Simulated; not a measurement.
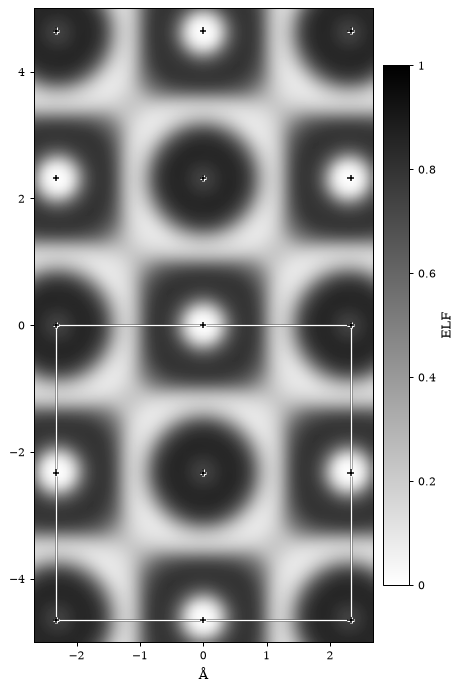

The ELF on a plane through atoms (crosses mark nuclei in the plane).

These are results of an electronic-structure code, DFT PBEsol, scalar-relativistic, plane waves, PAW, not measurements.

Candidates:
A. HfC, a = 4.65 Å, b = 4.65 Å, c = 4.65 Å, α = 90.00°, β = 90.00°, γ = 90.00°. Space group Fm-3m; computed pressure about −7 GPa in this cell.
B. YTe, a = 4.65 Å, b = 4.65 Å, c = 6.34 Å, α = 90.00°, β = 90.00°, γ = 90.00°. Space group I4/mmm; changed on purpose from its base cell (strain +0.080 along x and y, +0.040 along z, atoms carried along); computed pressure about −9 GPa in this cell; computed without spin polarisation.

> Which candidate gave the map?

Candidate A: HfC on the (001) plane of the conventional cell, which holds Hf and C. Hf–C (2.33 Å): the ELF peaks at about 0.80 in the valence shell of C, 0.7 Å from its nucleus, and is about 0.25 at the midpoint (no localised pair shows between them).

Cost: of two timed runs behind this (PBEsol single point; inputs of 2 atoms), the shorter took 8.2 s of wall time and the longer 25 s, on one thread of Arm Neoverse V1. The hosts were shared, and the program was a development build.
